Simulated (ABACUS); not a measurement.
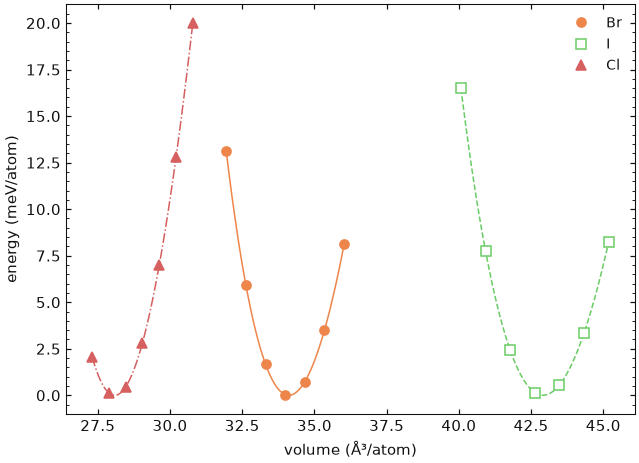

Caption: Energy against volume, with one curve for each element, for Br, Cl and I (all in space group Cmce (No. 64)).

Settings that differ: Br: density cutoff 2560 eV, wave cutoff 639 eV, k mesh 7×7×3; I: density cutoff 3860 eV, wave cutoff 966 eV, k mesh 7×7×3; Cl: density cutoff 3160 eV, wave cutoff 789 eV, k mesh 7×7×4.

The fitted equilibrium volumes, smallest first, are Cl 28.084, Br 34.113, I 42.915 Å³/atom. The fitted bulk moduli, smallest first, are I 24.4, Br 26.9, Cl 29.2 GPa.

Method: DFT in plane waves or numerical atomic orbitals with pseudopotentials, no spin polarisation; energies at scaled volumes of the given cell, shape and fractions fixed, counted from the fit's minimum, third-order Birch-Murnaghan fit (ABACUS 3.10.1). Level: PBEsol.

occupations Fermi–Dirac; smearing width 0.05 eV; potentials PseudoDojo NC SR 0.4.1 PBEsol standard.

Note: the atomic fractions, and in a volume scan the shape, are frozen while scaling, which makes layered, chain and framework solids too stiff.

One of the inputs:
```
INPUT_PARAMETERS
suffix              I
calculation         scf
basis_type          pw
pseudo_dir          ./
symmetry            1
dft_functional      pbesol
ecutwfc             71
pseudo_rcut         7
nspin               1
nbands              18
ks_solver           dav
smearing_method     fd
smearing_sigma      0.00367493
scf_thr             1e-08
scf_nmax            100
mixing_type         broyden
mixing_beta         0.7
cal_force           1
cal_stress          1
kpar                4
```

Run as:
```bash
OMP_NUM_THREADS=1 mpirun -np 4 abacus > log
```

Run times: 24 timed runs behind this (PBEsol equation of state; inputs of 4 atoms) needed 8.8 s to 2.9 min of wall time each (median 22 s), on 4 MPI ranks of Intel Xeon 6975P-C (Granite Rapids) or Intel Xeon Platinum 8488C (Sapphire Rapids). The hosts were shared, so the times are rough.
